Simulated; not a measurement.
A series of calculations on AlAs

**1. Relaxation**

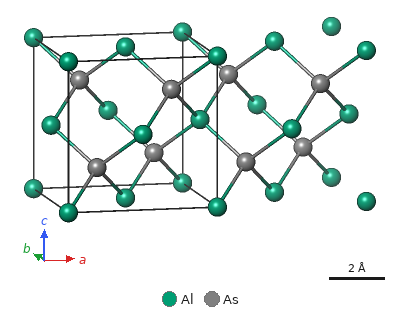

Crystalline AlAs (set up in F-43m), before the relaxation. The picture is a ball-and-stick view of the conventional cell (4 times the calculation's cell), repeated 2 × 1 × 1 with one cell outlined, seen slightly off an axis. Lengths and directions refer to the drawn axes.

Case: relaxed at 50 GPa.

Level of theory: DFT LDA, scalar-relativistic, plane waves, PAW.

The input:
```yaml
crystal:
  lattice:
    - [0.0, 2.8145444719, 2.8145444719]
    - [2.8145444719, 0.0, 2.8145444719]
    - [2.8145444719, 2.8145444719, 0.0]
  atoms:
    - { symbol: Al, position: [0.0, 0.0, 0.0] }
    - { symbol: As, position: [0.75, 0.75, 0.75] }
basis:
  ecutwfc: 420
kpoints:
  mp_grid: { grid: [8, 8, 8] }
hamiltonian:
  xc: lda
scf:
  occupations: { method: fixed }
output:
  forces: true
  stress: true
  eigenvalues: true
relax:
  adjacent_minimum: "off"
  f_tol: 0.001
  max_steps: 60
  cell: { stress_tol: 0.02, p_target: 50.0 }
```

Run as
```bash
dft run input.yaml --threads 1 --pin off --max-ram 1228MiB --backend cpu --events-out ev --progress --plain --runs-dir out
```

Question: Where does the relaxation end?

Answer: The energy rises by 1.490 eV per cell of the calculation in 6 accepted moves (8 points after the start). With the target pressure of 50 GPa, the enthalpy E + pV changes by −2.458 eV per cell of the calculation. All forces vanish by symmetry, so only the cell relaxes. Pressure: 0.00 GPa at the start and 50.00 GPa at the end. The SCF was repeated twice at an unchanged geometry on a basis and grid sized afresh for the cell, which shifted the energy by 1.2 meV per cell of the calculation at most. No atom moves by more than 0.005 Å relative to the cell. The drawn cell changes as follows: a = b = c 5.629 → 5.037 Å (−10.5 %); the volume changes by −28.4 %. Near-neighbour distances that change, for instance: Al1–As2 2.437 → 2.181 Å. The space group stays F-43m (No. 216). The run took 28 s on 1 thread of Arm Neoverse N1 (shared host), peak memory 0.36 GiB.

Step by step:

```
step  E − E(0), meV/atom  pressure, GPa  volume, Å³/atom                      note
   0                0.00           0.00           22.296                          
   1              131.68          15.54           19.191                          
   2              622.04          43.84           16.390                          
   3              771.41          51.37           15.885                          
   4              743.11          49.96           15.975                          
   5              743.85          50.00           15.973                          
   6              744.48          49.97           15.973  same geometry, new basis
   7              745.18          50.00           15.970                          
   8              745.18          50.00           15.970  same geometry, new basis
```

After the run, drawn alike:

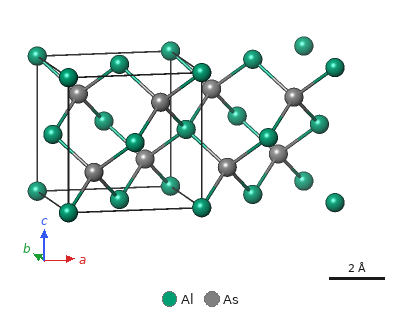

**2. Relaxation**

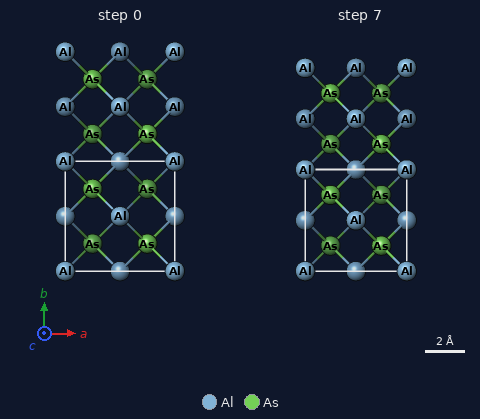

The structure of crystalline AlAs (set up in F-43m) before (left) and after (right) a relaxation, at one scale.

Style: ball-and-stick. Shown: the conventional cell (4 times the calculation's cell), repeated 1 × 2 × 1 with one cell outlined, along the c axis. Lengths and directions refer to the drawn axes.

Case: relaxed at 25 GPa.

These are results of an electronic-structure code, DFT PBE, scalar-relativistic, plane waves, PAW, not measurements. Set-up: plane-wave cutoff 420 eV; k-point mesh 8 × 8 × 8; occupations fixed; target pressure 25 GPa; no spin polarisation; cell and atoms relaxed; force threshold 0.001 eV/Å; at most 60 steps.

What changed between the two?

Answer. After 5 accepted moves (7 points after the start) the energy has risen by 309 meV per atom. With the target pressure of 25 GPa, the enthalpy E + pV changes by −443 meV per atom. All forces vanish by symmetry, so only the cell relaxes. Pressure: 0.00 GPa at the start and 25.00 GPa at the end. The SCF was repeated twice at an unchanged geometry on a basis and grid sized afresh for the cell, which shifted the energy by 0.4 meV per atom at most. No atom moves by more than 0.005 Å relative to the cell. Cell: a = b = c 5.728 → 5.306 Å (−7.4 %). Volume −20.5 %. Some distances before and after: Al–As 2.480 → 2.298 Å. The space group stays F-43m (No. 216). Cost: 28 s on 1 thread of Arm Neoverse N1, on a shared host, peak memory 0.38 GiB.

**3. Dynamics**

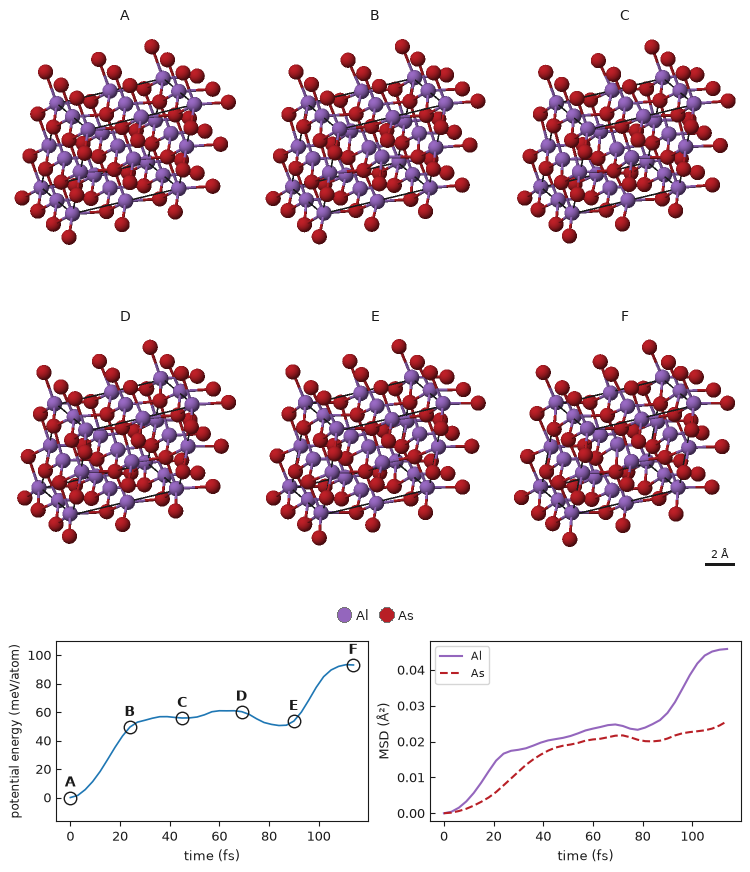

A Born-Oppenheimer molecular dynamics run of a 16-atom cell of AlAs (set up in F-43m), 114 fs long. Frames (A at 0 fs, B at 24 fs, C at 45 fs, D at 69 fs, E at 90 fs, F at 114 fs) and the history of the run. Style: ball-and-stick. Shown: the reduced simulation cell, slightly off an axis. Bonds to atoms that aren't drawn are left out. Lengths and directions refer to the drawn axes.

The calculation used DFT PBEsol, scalar-relativistic, plane waves, PAW. Run with plane-wave cutoff 420 eV; k-point mesh 2 × 2 × 2; Fermi-Dirac smearing 0.0517 eV; volume 1.01 times that of the reference cell; Langevin thermostat (NVT); set temperature 600 K; time step 3 fs; friction 0.02 per fs.

Describe the run.

Answer. Root-mean-square distances from the starting positions over the second half, with the common drift of all atoms taken out: Al 0.18 Å, As 0.15 Å. The run lasts only 114 fs, too short to tell vibration from diffusion. The mean temperature in the second half is 635 K (standard deviation 105 K). The potential energy still changes at the end, so equilibrium isn't shown. The potential energy in the second half lies on average 66.7 meV per atom above the first frame. The mean pressure there is 0.7 GPa.

Cost: 3.6 min on 4 threads of Arm Neoverse N1 (shared host), peak memory 0.93 GiB.
